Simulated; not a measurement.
# Mg2Ge: structure types compared

2 trial structures of Mg2Ge are relaxed, then compared.

The COD entry's cell or inner coordinates are ideal or old and differ from later refinements, so a difference from it is no clean test against experiment.

Program: an electronic-structure code. Level of theory: DFT PBE, scalar-relativistic, plane waves, PAW. These are calculated values, not measurements.

## 1. The starting structure

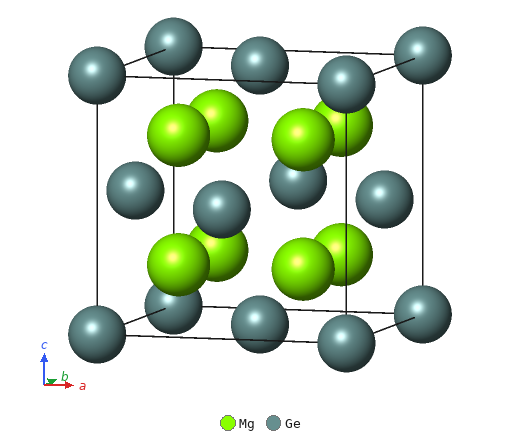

The starting structure, seen slightly off an axis (magnesium green, germanium teal). Atoms on the faces are drawn again on the opposite ones. The cell drawn here is the conventional one.

Coordinates:

```
Mg Ge
1.0
     0.00000    3.18900    3.18900
     3.18900    0.00000    3.18900
     3.18900    3.18900    0.00000
Mg Ge
2 1
Direct
  0.25000 0.25000 0.25000
  0.75000 0.75000 0.75000
  0.00000 0.00000 0.00000
```

This is candidate A: structure reported for this formula (Fm-3m, No. 225).

## 2. Quick check of gap, pressure and forces (candidate A)

The input, input.yaml:

```yaml
crystal:
  lattice:
    - [0.0, 3.189, 3.189]
    - [3.189, 0.0, 3.189]
    - [3.189, 3.189, 0.0]
  atoms:
    - { symbol: Mg, position: [0.25, 0.25, 0.25] }
    - { symbol: Mg, position: [0.75, 0.75, 0.75] }
    - { symbol: Ge, position: [0.0, 0.0, 0.0] }
basis:
  ecutwfc: 420
kpoints:
  mp_grid: { grid: [6, 6, 6] }
hamiltonian:
  xc: pbe
scf:
  occupations: { method: gaussian, width: 0.1 }
  lower_state_search: "off"
output:
  forces: true
  stress: true
  eigenvalues: true
```

Run with:

```console
$ dft run input.yaml --threads 1 --pin off --max-ram 2560MiB --backend cpu --events-out ev --progress --plain --runs-dir out
```

Standard output (excerpt; [...] marks lines left out):

```text
[...]
SCF converged after 6 iterations
Free energy (F): -8143.386694 eV
[...]
E sigma→0 (E₀):  -8143.386216 eV
Entropy (-TS):   -0.000958 eV (-0.319 meV/atom)
Fermi energy:    7.003242 eV
[...]
--- Forces (eV/Å), atoms counted from 1 ---
  atom   1  Mg    -0.00000000    -0.00000000    -0.00000000
  atom   2  Mg    -0.00000000     0.00000000    -0.00000000
  atom   3  Ge    -0.00000000     0.00000000     0.00000000
[...]
--- Stress (GPa, compression-positive) ---
        0.985674       0.000000       0.000000
        0.000000       0.985674      -0.000000
       -0.000000       0.000000       0.985674
  P = ⅓ Tr σ = 0.9857 GPa (9.857 kbar)
--- Band table (eV; the first three rows and the last of 16) ---
  k-point 0: bands = ["-69.1617", "-69.1588", "-35.9209", "-35.9209", "-35.9209", "-35.9071", "-35.9071", "-35.9071", "-16.7158", "-16.7158", "-16.7158", "-16.6983", "-16.6983", "-2.8228", "6.9330", "6.9330", "6.9330", "7.9927", "9.7587", "9.7587", "9.7587"]
[...]
```

Run time: 1.5 s. Hardware: 1 thread of Intel Xeon 6975P-C (Granite Rapids), shared host; peak memory 0.33 GiB.

Read-out: pressure 1.0 GPa, largest force 0.00 eV/Å, gap on this mesh 0.14 eV. The gap decides the next run's mesh: 10×10×10 points and a smearing of 0.01 eV.

## 3. The relaxation (candidate A)

Edit input.yaml of step 2 so:

```diff
@@ -12,3 +12,3 @@
 kpoints:
-  mp_grid: { grid: [6, 6, 6] }
+  mp_grid: { grid: [10, 10, 10] }
 hamiltonian:
@@ -16,4 +16,3 @@
 scf:
-  occupations: { method: gaussian, width: 0.1 }
-  lower_state_search: "off"
+  occupations: { method: gaussian, width: 0.01 }
 output:
@@ -22 +21,10 @@
   eigenvalues: true
+  write_density: true
+  write_potential: true
+  elf: true
+  volumetric_format: npy
+relax:
+  adjacent_minimum: "off"
+  f_tol: 0.01
+  max_steps: 80
+  cell: { stress_tol: 0.05 }
```

Run with:

```console
$ dft run input.yaml --threads 1 --pin off --max-ram 2560MiB --backend cpu --events-out ev --progress --plain --runs-dir out
```

Standard output:

```text
Warning: RAYON_NUM_THREADS=1 ignored (pool sized by the plan → 1); use --threads N
Engine: dft, x86_64-unknown-linux-gnu
Pseudopotentials: kind: paw
Pseudopotential: Mg, paw, valence charge 10, recommended cutoff 420 eV (normal), Mg.paw
Pseudopotential: Ge, paw, valence charge 14, recommended cutoff 420 eV (normal), Ge.paw
Functional definition: PBE
  parameter kappa = 0.804
  parameter beta = 0.06672455060314922
  exchange = pbe_x(kappa = kappa, mu = beta*pi^2/3)
  correlation = pbe_c(beta = beta)
Crystal: 3 atoms, lattice volume = 64.862 Å³
Basis set: ecut = 420 eV, 1243 PW (Γ), exchange–correlation on 64×64×64 points (8 copies of the dense FFT grid, shifted against one another)
Bands: 21, of which v1, the nominal top of the filled ones, is band 17 counted from 1 (16 counted from 0)
Symmetry: 48 space group operations
Space group: Fm-3m (ITA 225), of the structure as read, at distance tolerance 4.0e-5 Å
k-points: 47 of 1000
Non-local potential: Mg, projectors of the file, l = 0: 3, l = 1: 2, l = 2: 1
Non-local potential: Ge, projectors of the file, l = 0: 2, l = 1: 2, l = 2: 3, l = 3: 1
PAW form: soft (Blöchl's): semilocal exchange-correlation on the pseudo side does not see the compensation charge
PAW one-centre angular grid: Mg, 110 points (default); XC on 64 Gauss nodes
PAW one-centre angular grid: Ge, 590 points (default); XC on 64 Gauss nodes
Initial density: superposition of atomic densities (neutral atoms: chi_scale 0, normalization atom), corrected by the library's trained network
Initial wavefunctions: pseudopotential atomic-orbital guess
Functional: x = pbe(κ = 0.804, μ = 0.2195149727645171), c = pbe(β = 0.06672455060314922)
SCF iter   1: F=—  HF=-8143.421513 eV  |F-HF|=—  |Δ(HF+E_count)|=         —  Δρ=4.65e-3  dr2=3.65e-2  ethr=1.77e-3  ⟨swp⟩=6.2  Hψ=4416  notcnv=0
preconditioner: auto → none  [insulator: Δε(μ)=0.069 eV  Ē_g=7.379 eV  σ=0.010 eV  W_gap=1.00  n_scr=14 (ndim 8)  ℏωp=13.0 eV  f_vac=0.038  D(μ)=0.00/eV (n_scr^D=0)  ε∞_Penn≈4.1]
SCF iter   2: F=—  HF=-8143.411280 eV  |F-HF|=—  |Δ(HF+E_count)|=   1.02e-2  Δρ=1.39e-3  dr2=1.30e-3  ethr=1.07e-4  ⟨swp⟩=2.3  Hψ=1742  notcnv=0
SCF iter   3: F=—  HF=-8143.411249 eV  |F-HF|=—  |Δ(HF+E_count)|=   3.12e-5  Δρ=7.79e-4  dr2=3.23e-4  ethr=3.81e-6  ⟨swp⟩=2.0  Hψ=1598  notcnv=0
SCF iter   4: F=—  HF=-8143.411322 eV  |F-HF|=—  |Δ(HF+E_count)|=   7.38e-5  Δρ=1.86e-4  dr2=2.39e-5  ethr=9.49e-7  ⟨swp⟩=2.0  Hψ=1591  notcnv=0
SCF iter   5: F=—  HF=-8143.411325 eV  |F-HF|=—  |Δ(HF+E_count)|=   2.31e-6  Δρ=1.90e-5  dr2=1.54e-7  ethr=7.04e-8  ⟨swp⟩=2.0  Hψ=1410  notcnv=0
SCF iter   6: F=-8143.411325 eV  HF=-8143.411325 eV  |F-HF|=1.17e-8  |Δ(HF+E_count)|=   2.22e-7  Δρ=3.94e-6  dr2=6.66e-9  ethr=2.94e-10  ⟨swp⟩=9.2  Hψ=6600  notcnv=0
SCF 1 converged in 6 iterations: F = -8143.411325 eV  dr2 = 6.66e-9
relax step   1: F+E_penalty+E_count = -8143.41132488 eV  Δ(F+E_penalty+E_count) = +0.000e0 eV  max|allowed force component| = 2.159e-17 eV/Å  Δτ_max = 0.0000 Å  P = +1.060 GPa  Ω = 64.862 Å³  (6 SCF iters, dr2 threshold 1.00e-7 eV, accepted)
Crystal: 3 atoms, lattice volume = 66.476 Å³
Basis set: ecut = 420 eV, 1291 PW (Γ), exchange–correlation on 64×64×64 points (8 copies of the dense FFT grid, shifted against one another)
Initial density: handed on by an earlier stage of this run
Initial wavefunctions: those handed on with the density
iter 1 solved again at ethr=1.25e-6 eV; its pass at ethr=3.10e-3 eV (dr2=4.25e-4 eV) is discarded
SCF iter   1: F=—  HF=-8143.415476 eV  |F-HF|=—  |Δ(HF+E_count)|=         —  Δρ=6.77e-4  dr2=4.26e-4  ethr=1.25e-6  ⟨swp⟩=2.0  Hψ=5691  notcnv=0
preconditioner: auto → none  [insulator: Δε(μ)=0.168 eV  Ē_g=7.311 eV  σ=0.010 eV  W_gap=1.00  n_scr=14 (ndim 8)  ℏωp=12.9 eV  f_vac=0.028  D(μ)=0.00/eV (n_scr^D=0)  ε∞_Penn≈4.1]
SCF iter   2: F=—  HF=-8143.415413 eV  |F-HF|=—  |Δ(HF+E_count)|=   6.35e-5  Δρ=3.27e-4  dr2=8.56e-5  ethr=1.25e-6  ⟨swp⟩=1.8  Hψ=1320  notcnv=0
SCF iter   3: F=—  HF=-8143.415404 eV  |F-HF|=—  |Δ(HF+E_count)|=   8.40e-6  Δρ=5.20e-5  dr2=1.87e-6  ethr=2.52e-7  ⟨swp⟩=2.0  Hψ=1175  notcnv=0
SCF iter   4: F=—  HF=-8143.415403 eV  |F-HF|=—  |Δ(HF+E_count)|=   9.16e-7  Δρ=2.39e-5  dr2=3.02e-7  ethr=8.82e-10  ⟨swp⟩=10.1  Hψ=8154  notcnv=0
SCF iter   5: F=-8143.415403 eV  HF=-8143.415403 eV  |F-HF|=4.32e-9  |Δ(HF+E_count)|=   1.80e-8  Δρ=5.87e-6  dr2=1.19e-8  ethr=8.82e-10  ⟨swp⟩=9.3  Hψ=6757  notcnv=0
SCF 2 converged in 5 iterations: F = -8143.415403 eV  dr2 = 1.19e-8
relax step   2: F+E_penalty+E_count = -8143.41540325 eV  Δ(F+E_penalty+E_count) = -4.078e-3 eV  max|allowed force component| = 7.748e-17 eV/Å  Δτ_max = 0.0000 Å  P = -0.202 GPa  Ω = 66.476 Å³  energy of the carried Pulay correction = -1.053e-4 eV  (5 SCF iters, dr2 threshold 3.00e-7 eV, accepted)
Crystal: 3 atoms, lattice volume = 66.212 Å³
iter 1 solved again at ethr=3.54e-8 eV; its pass at ethr=3.10e-3 eV (dr2=1.20e-5 eV) is discarded
SCF iter   1: F=—  HF=-8143.415600 eV  |F-HF|=—  |Δ(HF+E_count)|=         —  Δρ=1.10e-4  dr2=1.12e-5  ethr=3.54e-8  ⟨swp⟩=2.7  Hψ=5205  notcnv=0
preconditioner: auto → none  [insulator: Δε(μ)=0.166 eV  Ē_g=7.330 eV  σ=0.010 eV  W_gap=1.00  n_scr=14 (ndim 8)  ℏωp=12.9 eV  f_vac=0.026  D(μ)=0.00/eV (n_scr^D=0)  ε∞_Penn≈4.1]
SCF iter   2: F=—  HF=-8143.415593 eV  |F-HF|=—  |Δ(HF+E_count)|=   6.87e-6  Δρ=5.16e-5  dr2=2.14e-6  ethr=3.28e-8  ⟨swp⟩=1.7  Hψ=1302  notcnv=0
SCF iter   3: F=-8143.415593 eV  HF=-8143.415593 eV  |F-HF|=6.06e-8  |Δ(HF+E_count)|=   1.69e-7  Δρ=8.11e-6  dr2=4.28e-8  ethr=3.01e-10  ⟨swp⟩=6.5  Hψ=5999  notcnv=0
SCF 3 converged in 3 iterations: F = -8143.415593 eV  dr2 = 4.28e-8
relax step   3: F+E_penalty+E_count = -8143.41559261 eV  Δ(F+E_penalty+E_count) = -1.894e-4 eV  max|allowed force component| = 7.864e-17 eV/Å  Δτ_max = 0.0000 Å  P = -0.006 GPa  Ω = 66.212 Å³  energy of the carried Pulay correction = -8.829e-5 eV  (3 SCF iters, dr2 threshold 1.02e-7 eV, accepted)
Initial wavefunctions: pseudopotential atomic-orbital guess (no wavefunctions were taken with the density)
iter 1 solved again at ethr=5.01e-8 eV; its pass at ethr=3.10e-3 eV (dr2=1.70e-5 eV) is discarded
SCF iter   1: F=—  HF=-8143.412874 eV  |F-HF|=—  |Δ(HF+E_count)|=         —  Δρ=6.09e-4  dr2=6.26e-6  ethr=5.01e-8  ⟨swp⟩=3.1  Hψ=6979  notcnv=0
preconditioner: auto → none  [insulator: Δε(μ)=0.169 eV  Ē_g=7.330 eV  σ=0.010 eV  W_gap=1.00  n_scr=14 (ndim 8)  ℏωp=12.9 eV  f_vac=0.028  D(μ)=0.00/eV (n_scr^D=0)  ε∞_Penn≈4.1]
SCF iter   2: F=—  HF=-8143.414982 eV  |F-HF|=—  |Δ(HF+E_count)|=   2.11e-3  Δρ=3.04e-4  dr2=1.57e-6  ethr=1.84e-8  ⟨swp⟩=2.0  Hψ=1169  notcnv=0
SCF iter   3: F=—  HF=-8143.415619 eV  |F-HF|=—  |Δ(HF+E_count)|=   6.37e-4  Δρ=8.82e-5  dr2=1.73e-7  ethr=4.63e-9  ⟨swp⟩=2.0  Hψ=1175  notcnv=0
SCF iter   4: F=—  HF=-8143.415676 eV  |F-HF|=—  |Δ(HF+E_count)|=   5.69e-5  Δρ=1.05e-5  dr2=6.86e-9  ethr=5.10e-10  ⟨swp⟩=2.0  Hψ=1410  notcnv=0
SCF iter   5: F=—  HF=-8143.415677 eV  |F-HF|=—  |Δ(HF+E_count)|=   7.08e-7  Δρ=9.64e-7  dr2=1.10e-9  ethr=2.02e-11  ⟨swp⟩=2.0  Hψ=1410  notcnv=0
SCF iter   6: F=—  HF=-8143.415677 eV  |F-HF|=—  |Δ(HF+E_count)|=  1.36e-10  Δρ=1.91e-7  dr2=3.02e-11  ethr=3.25e-12  ⟨swp⟩=2.0  Hψ=1410  notcnv=0
SCF iter   7: F=-8143.415677 eV  HF=-8143.415677 eV  |F-HF|=1.82e-12  |Δ(HF+E_count)|=  6.73e-11  Δρ=5.16e-8  dr2=3.34e-12  ethr=1.00e-12  ⟨swp⟩=6.0  Hψ=4126  notcnv=0
SCF 4 converged in 7 iterations: F = -8143.415677 eV  dr2 = 3.34e-12
relax step   4: F+E_penalty+E_count = -8143.41567696 eV  Δ(F+E_penalty+E_count) = -8.435e-5 eV  max|allowed force component| = 8.018e-17 eV/Å  Δτ_max = 0.0000 Å  P = -0.007 GPa  Ω = 66.212 Å³  stress off target by 6.56e-3 GPa  SCF on the basis re-selected at this cell (its energy is not comparable with the rows above)  (7 SCF iters)
basis re-selected at this cell: Δ(F+E_penalty+E_count) = -8.435e-5 eV, ΔP = -0.000 GPa vs the last step (what re-selecting the basis moved, of the pressure what is left beyond the Pulay correction that the steps carried, after the strain that the cell walked since its last selection, with what the two solves' SCF thresholds leave and, on support functions, any second-order correction that the steps lacked; it is no measure of the basis error at this ecutwfc). This SCF's stress stands 6.56e-3 GPa from its target on what of the cell is left free (relax.cell.stress_tol is 5.00e-2 GPa) and its largest allowed force component is 8.02e-17 eV/Å (relax.f_tol is 1.00e-2 eV/Å): within both
SCF converged after 7 iterations
Free energy (F): -8143.415677 eV
Harris-Foulkes:  -8143.415677 eV  (|F-HF|=1.82e-12)
Internal energy: -8143.415677 eV  (E = F + TS)
E sigma→0 (E₀):  -8143.415677 eV
Fermi energy:    6.815662 eV
--- Per-component energies (eV) ---
  E_band       = -858.205139
  E_kinetic    = 262.832763
  E_local      = -5766.193826  (includes V_loc(G=0)·N_el)
  E_nonlocal   = 609.199115
  E_hartree    = 2272.627049
  E_xc         = -133.571794
  E_vxc        = -139.513824  (∫ρ·V_xc dr)
  E_paw        = -2604.944813  (= ΣΔE_a)
  E_vpaw       = -369.783771  (= ΣTr[D̂ρ^β])
  E_aug_tail   = 0.000274  (compensation charges beyond the density's cutoff)
  E_ewald      = -2783.364446
  E_smearing   = -0.000000  (= −TS)
  E_closure    = -0.000000  (closes the sum)
  Σ components = -8143.415677   (vs F -8143.415677, Δ=0.00e0)
--- Forces (eV/Å), atoms counted from 1 ---
  atom   1  Mg     0.00000000     0.00000000     0.00000000
  atom   2  Mg    -0.00000000    -0.00000000    -0.00000000
  atom   3  Ge    -0.00000000     0.00000000    -0.00000000
  max |Σ_I F_I| component: 1.20e-16 eV/Å
--- Stress (GPa, compression-positive) ---
       -0.006563       0.000000      -0.000000
       -0.000000      -0.006563       0.000000
       -0.000000      -0.000000      -0.006563
  P = ⅓ Tr σ = -0.0066 GPa (-0.066 kbar)
--- Band table (eV; the first three rows and the last of 47) ---
  k-point 0: bands = ["-69.3865", "-69.3839", "-36.1455", "-36.1455", "-36.1455", "-36.1327", "-36.1327", "-36.1327", "-16.9359", "-16.9359", "-16.9359", "-16.9194", "-16.9194", "-2.9347", "6.7328", "6.7328", "6.7328", "7.6790", "9.5226", "9.5226", "9.5226"]
  k-point 1: bands = ["-69.3865", "-69.3840", "-36.1452", "-36.1452", "-36.1452", "-36.1331", "-36.1330", "-36.1330", "-16.9359", "-16.9358", "-16.9358", "-16.9193", "-16.9193", "-2.8528", "5.7270", "6.6282", "6.6282", "8.2521", "9.7109", "9.7109", "9.7627"]
  k-point 2: bands = ["-69.3863", "-69.3842", "-36.1443", "-36.1443", "-36.1443", "-36.1341", "-36.1339", "-36.1339", "-16.9359", "-16.9355", "-16.9355", "-16.9193", "-16.9193", "-2.6172", "4.3862", "6.4062", "6.4062", "8.2069", "9.9825", "9.9825", "10.8178"]
  k-point 46: bands = ["-69.3853", "-69.3851", "-36.1481", "-36.1476", "-36.1416", "-36.1368", "-36.1310", "-36.1306", "-16.9361", "-16.9351", "-16.9339", "-16.9196", "-16.9187", "-1.2558", "2.8010", "3.4525", "4.1263", "8.9578", "9.5449", "11.0287", "11.4223"]
--- Relaxed structure (3 steps of the walk, 3 accepted, 1 SCFs on fresh bases) ---
  F+E_penalty+E_count = -8143.41567696 eV   max|allowed force component| = 8.018e-17 eV/Å   (the final SCF, on the basis selected at the relaxed cell)
  cell:  # Å, volume = 66.2116 Å³
    - [5.262563927724975e-34, 3.2109592915503375, 3.2109592915503375]
    - [3.2109592915503375, 1.1464587074015077e-33, 3.2109592915503375]
    - [3.2109592915503375, 3.2109592915503375, 3.988720919501079e-34]
  atoms:
    - { symbol: Mg, position: [0.24999999999999997, 0.24999999999999997, 0.24999999999999997] }
    - { symbol: Mg, position: [0.7499999999999999, 0.7499999999999999, 0.7499999999999999] }
    - { symbol: Ge, position: [-2.6214822346424043e-34, 2.1989415524862645e-34, 1.8314464926953786e-34] }
```

Run time: 13 s. Hardware: 1 thread of Intel Xeon 6975P-C (Granite Rapids), shared host; peak memory 0.4 GiB.

Relaxation path:

```
step  energy from step 1 (eV/cell)  largest force component (eV/Å)  pressure (GPa)  volume (Å³)
   1                        0.0000                          0.0000            1.06        64.86
   2                       -0.0041                          0.0000           -0.20        66.48
   3                       -0.0043                          0.0000           -0.01        66.21
   4                       -0.0044                          0.0000           -0.01        66.21
```

Step 1 is the start. Step 4 repeats the geometry before it on a plane-wave basis chosen anew for that cell, so its energy need not be comparable with the rows above.

Lengths and angles in the start's conventional setting:

|  | before | after | change |
| --- | --- | --- | --- |
| a (Å) | 6.378 | 6.422 | +0.7 % |
| b (Å) | 6.378 | 6.422 | +0.7 % |
| c (Å) | 6.378 | 6.422 | +0.7 % |
| volume (Å³/atom) | 21.62 | 22.07 | +2.1 % |
| shortest distance (Å) | 2.762 | 2.781 | +0.7 % |
| space group (0.01 Å) | Fm-3m | Fm-3m | same |

Forces and stress were held to the start's 48 operations: a distortion of lower symmetry was not tested.

Axes a, b and c in the maps are those of this run's conventional cell (a, b, c = 6.422, 6.422, 6.422 Å).

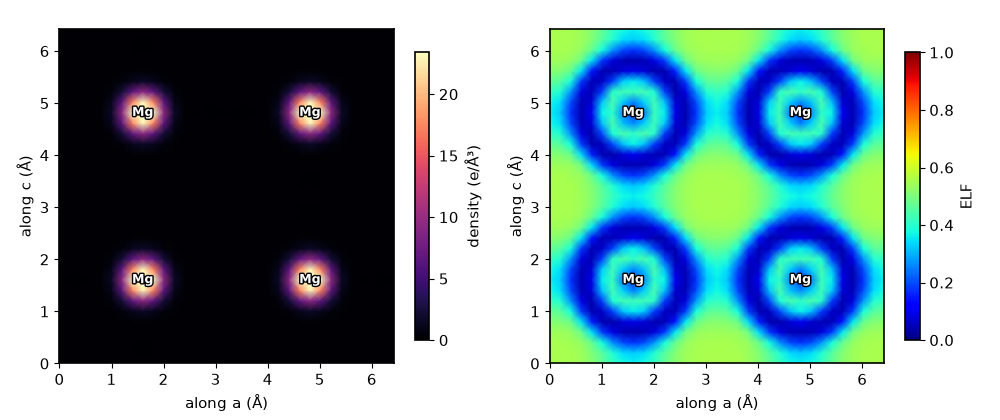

Density (left) and ELF (right) in a lattice plane of the grid's cell (edges 6.42 and 6.42 Å, at 0.250 of the third edge), which holds Mg. Only atoms in the plane are labelled; the density scale stops at 23.39 e/Å³. Both are smooth fields of the valence electrons: close to the nuclei they are not physical.

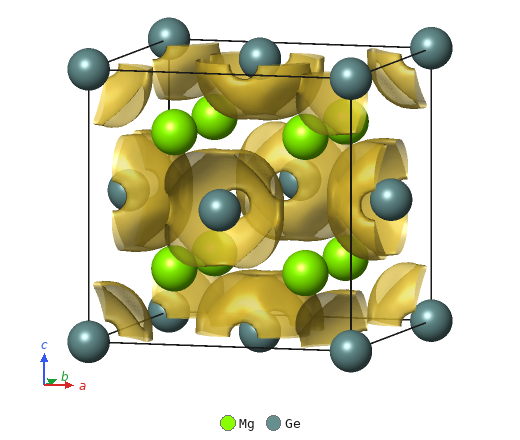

Surface of ELF = 0.65, drawn in one cell.

Maxima of ELF outside the ion cores: 0.71 on the Mg–Ge line, 1.4 Å from Mg; 0.70 beside Ge, off the lines to its neighbours, 1.4 Å from Ge.

## 4. Candidate B: structure listed in a database for this formula (P6_3/mmc, No. 194)

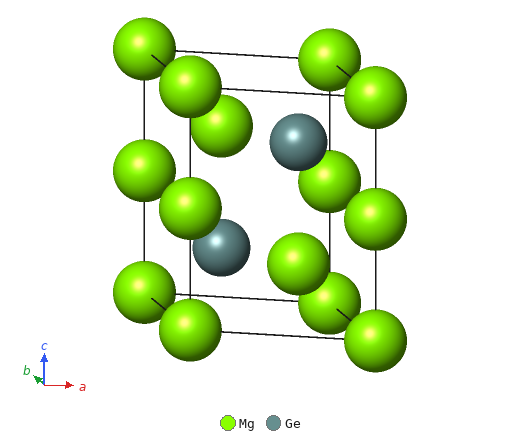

The start of candidate B, seen slightly off an axis (magnesium green, germanium teal); 1×1×1 cells, with atoms on the faces drawn twice.

```
Mg Ge
1.0
     4.73686    0.00000    0.00000
    -2.36843    4.10224    0.00000
     0.00000    0.00000    6.09887
Mg Ge
4 2
Direct
  0.00000 0.00000 0.00000
  0.00000 0.00000 0.50000
  0.66667 0.33333 0.25000
  0.33333 0.66667 0.75000
  0.66667 0.33333 0.75000
  0.33333 0.66667 0.25000
```

(Continued in part 2 of 2.)
